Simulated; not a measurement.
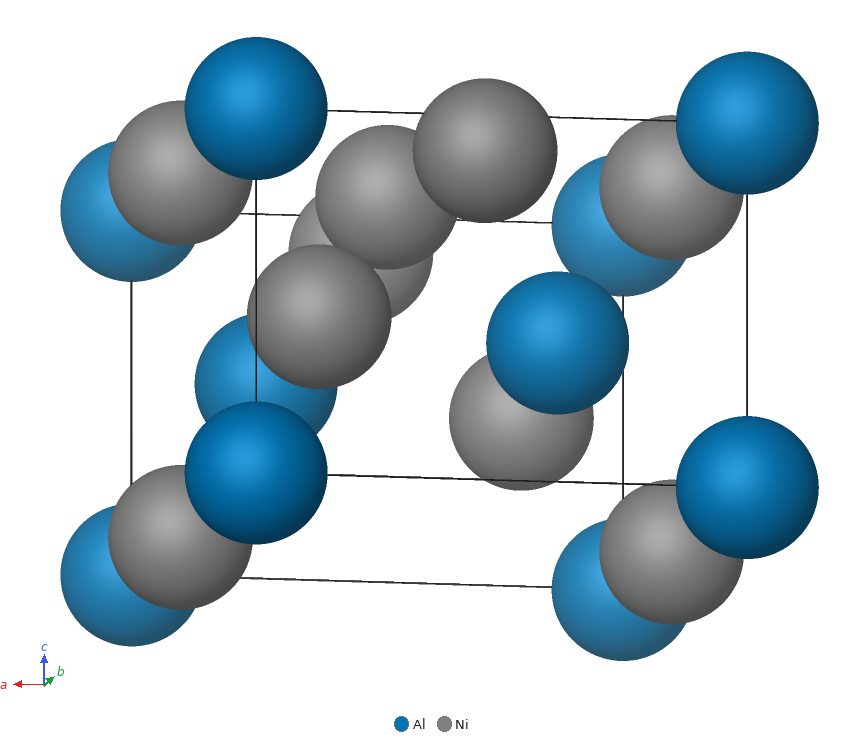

A spheres-only rendering, viewed from a general direction. Atoms at the boundary of the unit cell (the box) are drawn once for each face, edge or corner they touch. Some neighbours outside the box are added.

Al3Ni5, a = 4.95 Å, b = 4.95 Å, c = 3.72 Å, α = 90.00°, β = 90.00°, γ = 96.53°.

Method used: unnamed code, DFT PBEsol, scalar-relativistic, plane waves, PAW. It ran with a cutoff energy of 420 eV, an 8×8×10 sampling of the Brillouin zone, Gaussian smearing of 0.15 eV, no spin polarisation (a spin-restricted run, not always the ground state).

Question: What is the band gap, if any?

Answer: No gap: in this calculation bands cross the Fermi level.

Question: What is the pressure at this volume?

Answer: The computed pressure is 13.9 GPa (compressed: it would expand). The stress isn't hydrostatic: its largest component is 15.4 GPa in size.

The structure was taken from a structure listed in the Materials Project. The cell was then strained or its atoms displaced on purpose. An electronic-structure calculation with the program was run on it.

At this level of theory the run's own cell isn't at rest (compressed, at 14 GPa and force components up to 5.5 eV/Å), so its distances can differ from those at equilibrium, the more so the softer the solid.

Run time: the PBEsol single point behind this (8 atoms in its input) took 2.4 min on 2 threads of Intel Xeon Platinum 8259CL (Skylake/Cascade Lake), with a peak memory of 1.3 GiB. The command was `dft run input.yaml --threads 2 --pin off --max-ram 5120MiB --backend cpu --events-out ev --progress --plain --runs-dir out`. The host was shared, so the time is rough. The program was a development build.
